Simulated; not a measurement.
System: K₃P, space group P6_3/mmc (No. 194).

Input of the run:
```
crystal:
  lattice:
    - [5.6315266686, 0.0, 0.0]
    - [-2.8157633343, 4.8770451571, 0.0]
    - [0.0, 0.0, 9.9645694992]
  atoms:
    - { symbol: K, position: [0.3333333333, 0.6666666667, 0.5794900948] }
    - { symbol: K, position: [0.6666666667, 0.3333333333, 0.0794900948] }
    - { symbol: K, position: [0.6666666667, 0.3333333333, 0.4205099052] }
    - { symbol: K, position: [0.3333333333, 0.6666666667, 0.9205099052] }
    - { symbol: K, position: [0.0, 0.0, 0.75] }
    - { symbol: K, position: [0.0, 0.0, 0.25] }
    - { symbol: P, position: [0.6666666667, 0.3333333333, 0.75] }
    - { symbol: P, position: [0.3333333333, 0.6666666667, 0.25] }
kpoints:
  mp_grid: { grid: [6, 6, 2] }
hamiltonian:
  xc: pbesol
scf:
  occupations: { method: fixed }
phonons:
  method: dfpt
  dielectric: true
  qpoints: [[0, 0, 0]]
  rigid_motions: translations
```

Command:
```bash
dft run input.yaml --threads 2 --pin off --max-ram 29491MiB --backend cpu --events-out ev --progress --plain --runs-dir out
```

Method: perturbation theory at the zone centre of a relaxed insulator, optical modes (intensities summed over a level), dielectric tensors and Born charges, a negative frequency is imaginary, spin-unpolarised plane waves. Level: PBEsol.

periodic directions 3; potentials PAW; wave cutoff 420 eV; k mesh 6×6×2.

What does the calculation give for the infrared spectrum of the zone-centre phonons?

The strongest infrared line is at 161.4 cm⁻¹, followed by 142.1 (88 % of it), 101.4 (71 % of it) and 72.2 (12 % of it).

```csv
frequency (cm⁻¹),degeneracy,infrared ((debye/Å)²/amu)
60.0,2,0
61.9,2,0
69.0,1,0
72.2,1,1.8
96.3,1,0
97.7,2,0
101.4,2,10.3
107.2,2,0
138.6,1,0
142.1,1,12.8
144.7,1,0
161.4,2,14.5
163.6,2,0
170.8,1,0
```

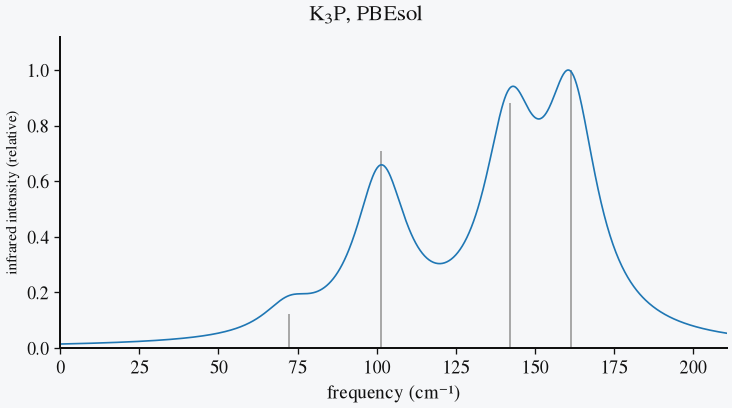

Lines are broadened by Lorentzians of 20 cm⁻¹ full width; the spectrum is scaled to its strongest line. These are zero-field (TO) frequencies; inactive modes don't show.

Note: response not fully shown to be converged on the k mesh.

Time and hardware: the PBEsol phonon run behind this took 3.9 min of wall time on 2 threads of AMD EPYC 7R13 (Zen 3), with a peak memory of 2 GiB. The host was shared, so the time is rough. The program was a development build.
